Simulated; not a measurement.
Consider SiO$_{2}$.

```
Si O
1.0
     7.30055    0.00000    0.00000
    -3.65028    6.32246    0.00000
     0.00000    0.00000    7.00512
Si O
6 12
Direct
  0.53386 0.76693 0.41667
  0.46614 0.23307 0.91667
  0.23307 0.46614 0.75000
  0.76693 0.23307 0.58333
  0.76693 0.53386 0.25000
  0.23307 0.76693 0.08333
  0.61233 0.38767 0.08333
  0.00000 0.68290 0.16667
  0.77535 0.38767 0.41667
  0.68290 0.68290 0.33333
  0.31710 0.31710 0.83333
  0.61233 0.22465 0.75000
  0.22465 0.61233 0.91667
  0.31710 0.00000 0.00000
  0.00000 0.31710 0.66667
  0.38767 0.77535 0.25000
  0.38767 0.61233 0.58333
  0.68290 0.00000 0.50000
```

Space group P6₅22; a cell that goes back to a database of computed crystals (as listed there, or changed since), not necessarily the ambient phase.

Computed with DFT, r2SCAN, plane-wave PAW, default files, scalar-relativistic, frozen cores.

### What can the converged valence pseudo-density and electron localisation function tell about the bonding?

Si–O (1.60 Å): the density is about 1.3 e/Å³ at the midpoint; the ELF peaks at about 0.85 between the atoms; a shared but strongly polarised pair.

### Metal or insulator at this level of theory?

It is gapped, with a Kohn–Sham gap of 6.4 eV on the k-point mesh, an upper bound to the gap of this method.

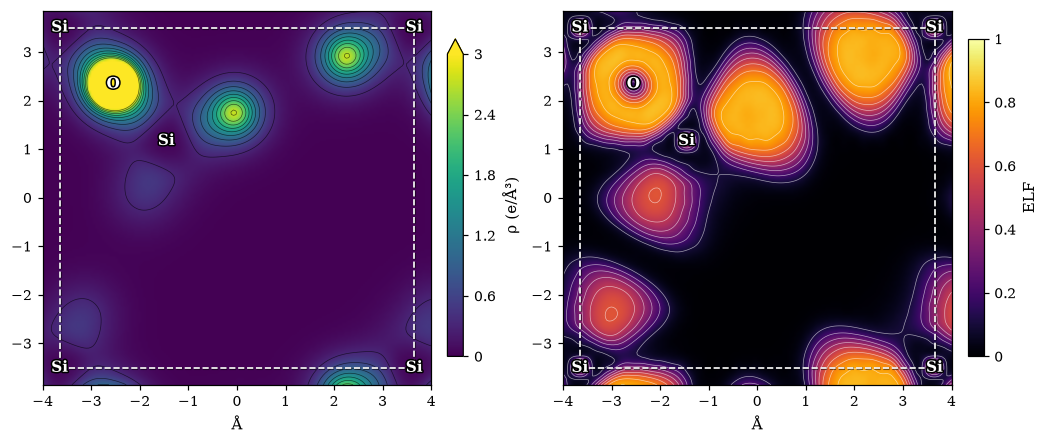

Computed valence pseudo-density and electron localisation function on the (010) plane of the conventional cell, in this order. Atoms just off the plane (O, 0.5 Å away) can leave unmarked features too.

The density is the valence pseudo-density of a PAW calculation; it isn't the true density close to the nuclei.

Cost: the run behind this (18 atoms in its input) took 40 s (wall time) on one thread of Intel Xeon Platinum 8259CL (Skylake/Cascade Lake), with a peak memory of 1.2 GiB. Command: `dft run input.yaml --threads 1 --pin off --max-ram 3072MiB --backend cpu --events-out ev --progress --plain --runs-dir out`. The host was shared with other jobs. The program was a development build.
